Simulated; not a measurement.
Start from this file.

```cif
data_structure
_symmetry_space_group_name_H-M 'P 1'
_symmetry_Int_Tables_number 1
_cell_length_a 4.0701
_cell_length_b 4.0701
_cell_length_c 5.2331
_cell_angle_alpha 90.000
_cell_angle_beta 90.000
_cell_angle_gamma 120.000
_cell_volume 75.08
loop_
_atom_site_label
_atom_site_type_symbol
_atom_site_fract_x
_atom_site_fract_y
_atom_site_fract_z
_atom_site_occupancy
Te1 Te 0.33333 0.66667 0.26109 1
Te2 Te 0.66667 0.33333 0.73891 1
Pd1 Pd 0.00000 0.00000 0.00000 1
```

What crystal do these data define?

Answer. Its composition is Te$_{2}$Pd. The structure has P-3m1 (No. 164) symmetry and a primitive hexagonal lattice. The structure is of the kind named cadmium iodide (CdI₂, 1T) type. Content of the cell: 2 Te, 1 Pd (Z = 1). Te bonds to three Pd in a trigonal pyramidal arrangement at 2.72 Å. The neighbours of Pd are six Te in a distorted octahedral arrangement at 2.72 Å. The contacts within bonding distance build Te2Pd layers parallel to (001).

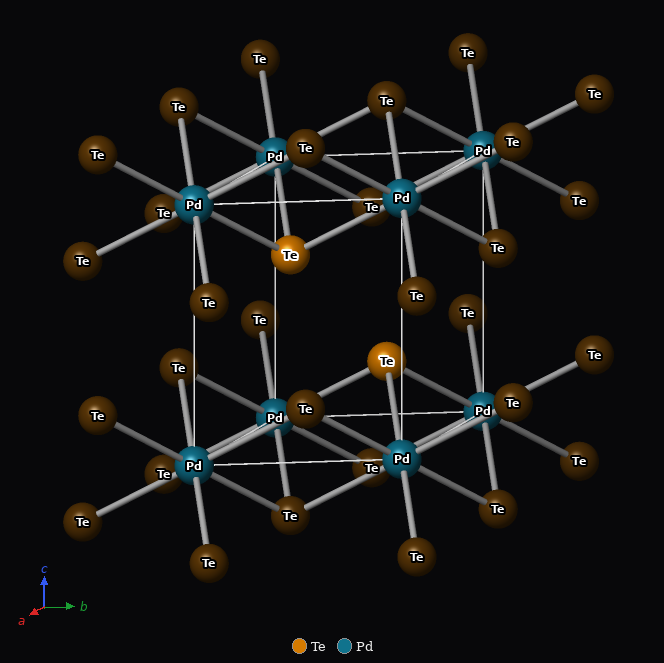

The image is a ball-and-stick drawing of a crystal, viewed slightly off an axis. The edges of the conventional unit cell are marked. Atoms just outside the outline that bond to atoms inside are added, in fainter colours.

Starting structure: a structure listed in the Materials Project. Earlier steps of the study may have refined or changed the cell and positions. It was set up as input for a calculation with the program.

The PBE single point behind this (3 atoms in its input) was stopped at its time limit after 45 s of wall time on one thread (processor not recorded). Command: `dft run input.yaml --threads 1 --pin off --max-ram 1331MiB --backend cpu --events-out ev --progress --plain --runs-dir out`. The program was a development build.
